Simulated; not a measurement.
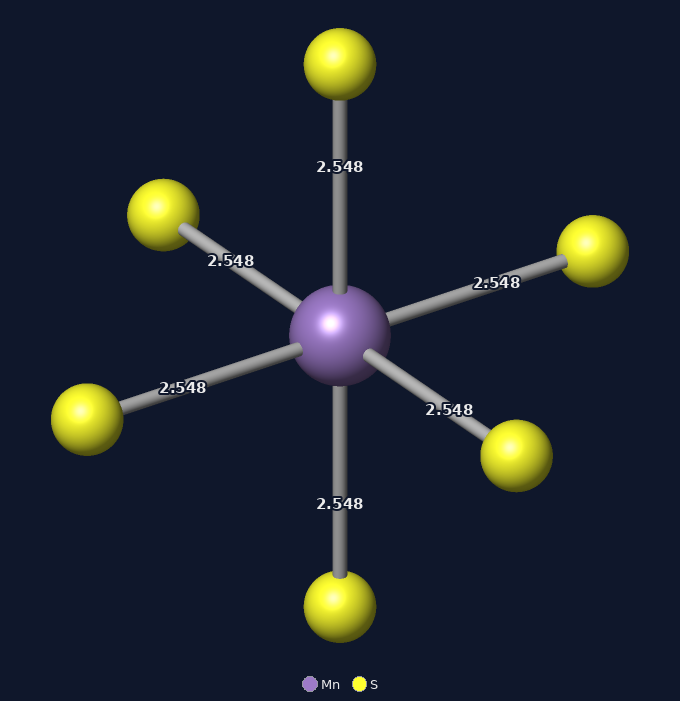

The surroundings of site Mn1 (at 0.000, 0.000, 0.000) in MnS (Fm-3m), with bond lengths in Å.

Origin of the cell: the geometry relaxed with the program, DFT PBE, scalar-relativistic, plane waves, PAW.

```xyz
8
Lattice="5.0952 0.0000 0.0000 0.0000 5.0952 0.0000 0.0000 0.0000 5.0952" Properties=species:S:1:pos:R:3 pbc="T T T"
Mn    0.0000    0.0000    0.0000
S     2.5476    0.0000    0.0000
Mn    0.0000    2.5476    2.5476
S     2.5476    2.5476    2.5476
Mn    2.5476    0.0000    2.5476
S     0.0000    0.0000    2.5476
Mn    2.5476    2.5476    0.0000
S     0.0000    2.5476    0.0000
```

Bond valence s = exp((R0 − d)/b), R0 fitted to published crystal structures with b = 0.37 Å; R0 in Å: Mn2+–S 2.192.

Calculate the bond-valence sum of Mn1 from the bonds drawn.

Answer. 6 × 0.382 = 2.29 v.u., against a formal valence of 2: overbonded (bonds short for this ion) by 0.29.

And over the whole structure?

Answer.
```
site              x, y, z  formal valence  bond-valence sum  difference
 Mn1  0.000, 0.000, 0.000              +2              2.31        0.31
  S1  0.500, 0.000, 0.000              −2              2.31        0.31
```

These sums include all anions within 5 Å. The global instability index (root mean square of the differences over all atoms) is 0.31 v.u.: above 0.2, which by the usual rule of thumb marks a strained structure, or a parameter that doesn't suit the bond. Cells relaxed with PBE tend to have slightly long bonds, which would lower such sums; a cell held at other lengths needn't follow.

A run of the PBE cell relaxation behind this (2 atoms in its input) needed 12 s on 2 threads of AMD EPYC 9R14 (Zen 4), with a peak memory of 0.48 GiB. Command: `dft run input.yaml --threads 2 --pin off --max-ram 5120MiB --backend cpu --events-out ev --progress --plain --runs-dir out`. The host was shared with other jobs. The program was a development build.
